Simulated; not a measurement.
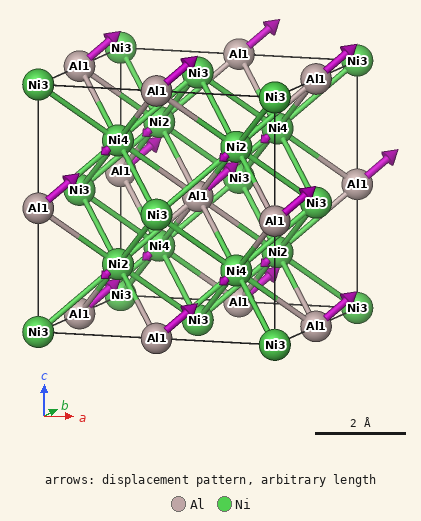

Normal modes of crystalline AlNi₃, space group Fm-3m (No. 225), at the zone centre. The optical levels lie at 193 (×3), 246 (×3), 336 (×3) cm⁻¹. One mode is drawn. The purple arrows are the displacements of the atoms (eigenvector over the root of the mass), of arbitrary overall length and sign. A ball-and-stick model of the conventional cell (4 times the calculation's cell), seen slightly off an axis. Lengths and directions refer to the drawn axes.

Method: DFT r2SCAN, scalar-relativistic, plane waves, PAW. (plane-wave cutoff 500 eV; k-point mesh 14 × 14 × 14; occupations gaussian; smearing width 0.15 eV; no spin polarisation)

Which of these frequencies is the drawn mode's?

The level at 336 cm⁻¹. This is the T₁u mode (triply degenerate; one member of the set is drawn), the highest optical level, infrared-active by symmetry. The Ni (4a) atoms hardly move; the Al sublattice moves against the Ni (8c) sublattice, along [1 1 1]; the kinetic energy is shared as Al 80 %, Ni 20 %. In this calculation the crystal has no gap, so free carriers would screen its infrared response.

Limits of the set-up: an element that often carries a moment was run without spin polarisation.

The r2SCAN phonon run behind this took 3.5 min (wall time) on 2 threads of Arm Neoverse V1, with a peak memory of 1.2 GiB. Launch command: `dft run input.yaml --threads 2 --pin off --max-ram 5120MiB --backend cpu --events-out ev --progress --plain --runs-dir out`. The host was shared, so the time is rough. The program was a development build.
